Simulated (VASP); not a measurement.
## A series of single points on BeSe

System: BeSe (F-43m, 2 atoms in the cell).
Method: Kohn-Sham DFT of a periodic cell, PBEsol, VASP PAW PBE potentials, recommended, no spin polarisation (VASP 6.6.1).

The 7 runs differ only in the geometry, by an even scaling of the cell at fixed fractional positions. The structure derives from an entry of the Crystallography Open Database.

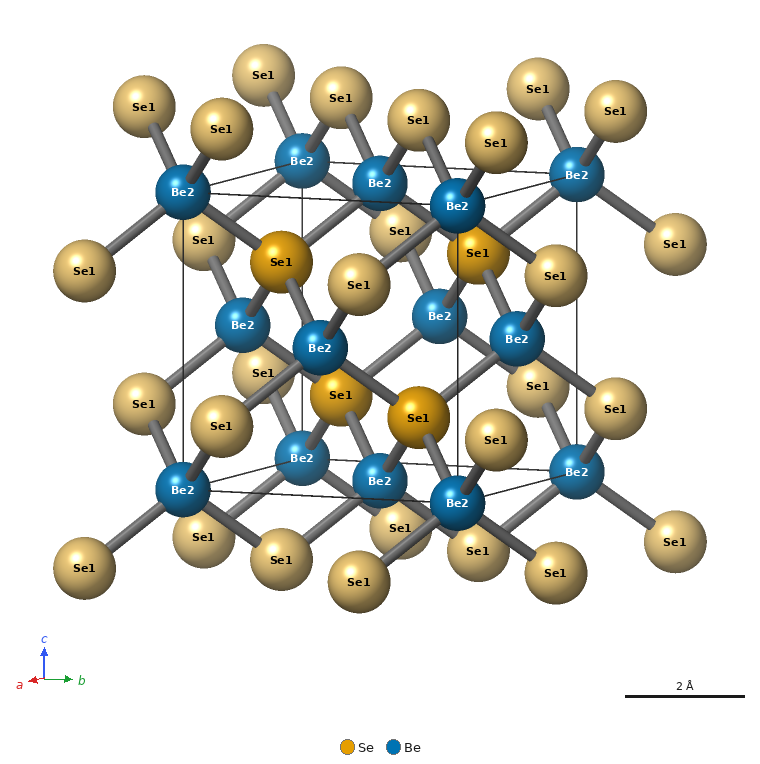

Figure 1. The structure of run 4 (ball-and-stick view of the cell 4 times as large as that of the calculation, set on its symmetry axes, seen slightly off an axis; neighbours outside the cell are drawn fainter; atoms are numbered from 1 in the order of the input).

## INCAR of run 4
```
  PREC = Accurate
  ENCUT = 520
  EDIFF = 1E-7
  ISMEAR = -1
  SIGMA = 0.05
  LREAL = False
  LASPH = True
  NELM = 60
  ALGO = Normal
  ISIF = 2
  LWAVE = False
  LCHARG = False
  GGA = PS
  NBANDS = 11
```

## KPOINTS of run 4
```
regular mesh
0
Gamma
  9 9 9
```

## POSCAR of run 4
```
BeSe
1.0
    0.0000000000      2.5350000000      2.5350000000
    2.5350000000      0.0000000000      2.5350000000
    2.5350000000      2.5350000000      0.0000000000
Se Be
1 1
Direct
    0.7500000000      0.7500000000      0.7500000000
    0.0000000000      0.0000000000      0.0000000000
```

Command:
```bash
cat potpaw_PBE.64/Se/POTCAR potpaw_PBE.64/Be/POTCAR > POTCAR
mpirun -np 1 vasp_std > vasp.out
```

Run 2 differs from it as follows:
```diff
-    0.0000000000      2.5350000000      2.5350000000
-    2.5350000000      0.0000000000      2.5350000000
-    2.5350000000      2.5350000000      0.0000000000
+    0.0000000000      2.5007390434      2.5007390434
+    2.5007390434      0.0000000000      2.5007390434
+    2.5007390434      2.5007390434      0.0000000000
```

## Results, with one run withheld

```csv
run,volume per atom (Å³),"free energy per atom, from the lowest run given (meV)",pressure (GPa),gap on the mesh (eV)
1,15.313,44.92,9.67,2.31
2,15.639,?,?,?
3,15.965,14.94,5.21,2.41
4,16.290,6.33,3.28,2.46
5,16.616,1.46,1.53,2.50
6,16.942,0.00,−0.07,2.54
7,17.268,1.63,−1.52,2.58
```

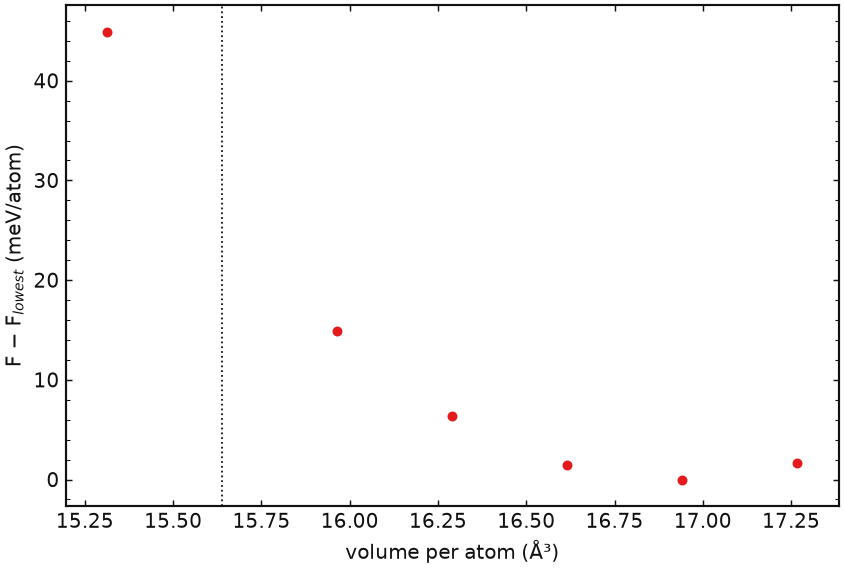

Figure 2. Free energy per atom of the runs given; the dotted line marks run 2.

Fit the runs given and predict run 2.

A cubic polynomial in V^(−2/3) (the Birch–Murnaghan form), fitted to the 6 runs given, misses them by at most 0.01 meV per atom. With x = V^(−2/3) − 0.15506 Å⁻², it reads F = 4.6749 + 2770.3 x + 4.0877e+05 x² − 2.2473e+05 x³ (meV per atom). At run 2 it gives 27.66 meV per atom, and the run itself gives 27.67. The slope of the fit gives a pressure −dF/dV of 7.33 GPa there, and the run prints 7.33 GPa. The fit has its minimum at 16.928 Å³ per atom, where V d²F/dV² gives 79.6 GPa: the bulk modulus at this level, since symmetry fixes the shape and the positions. The gap on the mesh goes, without turning, from 2.31 eV in run 1 to 2.58 eV in run 7; run 2 has 2.36 eV. These are gaps of this functional on this mesh, which can miss the band edges; they aren't the measured gap.

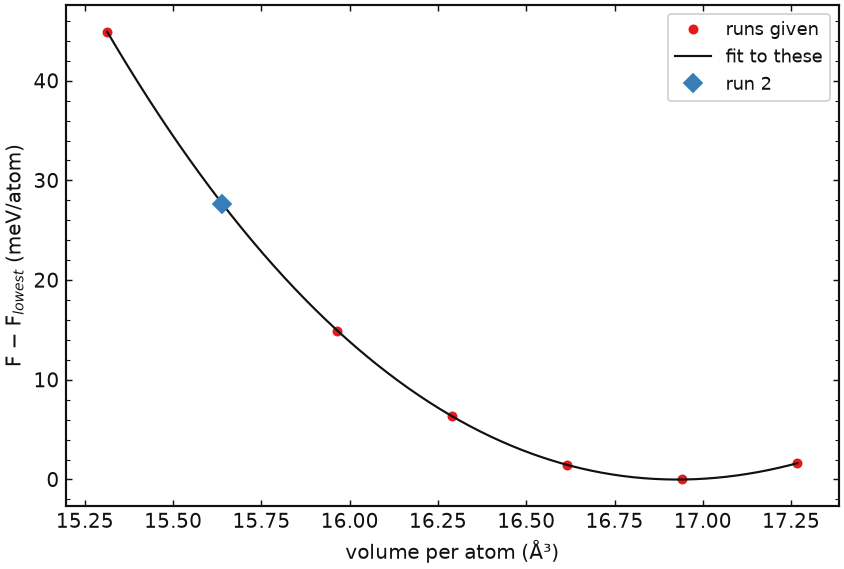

Figure 3. The fit and the withheld run.

## OSZICAR and lines of OUTCAR (run 2)
```
N       E                     dE             d eps       ncg     rms          rms(c)
DAV:   1     0.220240993733E+02    0.22024E+02   -0.38276E+03   770   0.621E+02
DAV:   2    -0.827087602833E+01   -0.30295E+02   -0.28879E+02   997   0.113E+02
DAV:   3    -0.957767883029E+01   -0.13068E+01   -0.13048E+01  1032   0.240E+01
DAV:   4    -0.958209220311E+01   -0.44134E-02   -0.44131E-02   901   0.151E+00
DAV:   5    -0.958210341185E+01   -0.11209E-04   -0.11209E-04   980   0.819E-02    0.375E+00
DAV:   6    -0.944912412590E+01    0.13298E+00   -0.68736E-02   904   0.132E+00    0.227E+00
DAV:   7    -0.939394332143E+01    0.55181E-01   -0.11678E-01   941   0.170E+00    0.256E-01
DAV:   8    -0.939455050757E+01   -0.60719E-03   -0.30176E-03   869   0.347E-01    0.181E-02
DAV:   9    -0.939456670360E+01   -0.16196E-04   -0.17881E-05  1009   0.323E-02    0.184E-02
DAV:  10    -0.939457162504E+01   -0.49214E-05   -0.44964E-06   898   0.140E-02    0.436E-03
DAV:  11    -0.939457160121E+01    0.23831E-07   -0.21744E-07   997   0.295E-03
   1 F= -.93945716E+01 E0= -.93945716E+01  d E =-.115810E-10
[... from OUTCAR:]
  free energy    TOTEN  =        -9.39457160 eV
  energy without entropy =       -9.39457160  energy(sigma->0) =       -9.39457160
 E-fermi :   5.1522     XC(G=0):  -9.9296     alpha+bet :-10.9340
  free  energy   TOTEN  =        -9.3945716012 eV
  energy  without entropy=       -9.3945716012  energy(sigma->0) =       -9.39457160
```

Wall time of the runs with 2 atoms in the input: PBEsol equation of state (6 runs), 10 to 13 s each; PBEsol single point, 14 s. They ran on one MPI rank of AMD EPYC 7R13 (Zen 3). Each time covers all that its run computed. The hosts were shared, so the times are rough.
